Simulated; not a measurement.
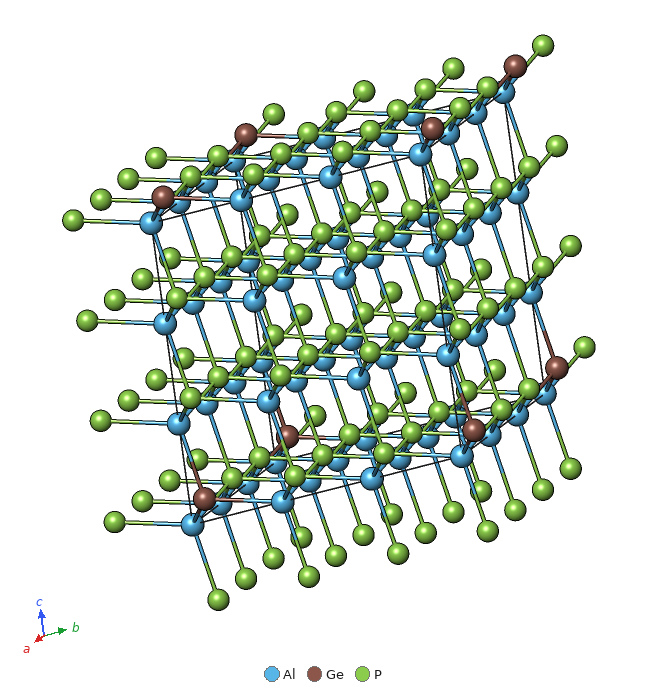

The image is a ball-and-stick drawing of a crystal, viewed slightly off an axis. The wireframe shows the simulation cell. Some neighbours outside the box are added.

The composition is Al₂₇GeP₂₆.

**What are the neighbours of Ge?**

Each Ge has four Al in a tetrahedral arrangement.

**What surrounds each P atom?**

Four Al in a tetrahedral arrangement.

**How far does the bonding extend?**

The bonds build a three-dimensional framework.

The initial geometry was a structure as deposited in the Crystallography Open Database, repeated into a supercell with a point defect put in. The atoms were relaxed in a fixed cell with the program, DFT, PBE, plane-wave PAW, scalar-relativistic.

Timing: the run behind this (54 atoms in its input) took 2.1 min of wall time on one thread of Arm Neoverse V1, with a peak memory of 1.7 GiB. The host was shared, so the time is rough. The program was a development build.
